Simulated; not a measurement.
LiHPd, space group P4/mmm (No. 123), a = 2.779 Å, b = 2.779 Å, c = 3.904 Å, α = 90.00°, β = 90.00°, γ = 90.00°

| site | Wyckoff | x | y | z |
| --- | --- | --- | --- | --- |
| Li | 1d | 0.5000 | 0.5000 | 0.5000 |
| H | 1c | 0.5000 | 0.5000 | 0.0000 |
| Pd | 1a | 0.0000 | 0.0000 | 0.0000 |

The structure is the input geometry of an electronic-structure calculation and need not be at equilibrium.

**Describe the coordination of Pd.**

PdH4: an essentially ideal square plane (coordination number 4, S = 0.00; next best see-saw, S = 19.0). Bonds: 4 × Pd–H 1.97 Å. The next neighbour, not counted, lies at 2.77 Å.

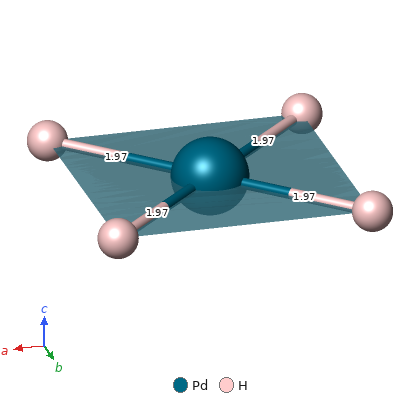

The polyhedron about Pd. The shape measure S (0 to 100) is the computed least-squares distance from an ideal polyhedron; S = 0 means ideal.

Time and hardware: the run behind this (3 atoms in its input) needed 43 s on one thread (processor not recorded). The program was a development build.
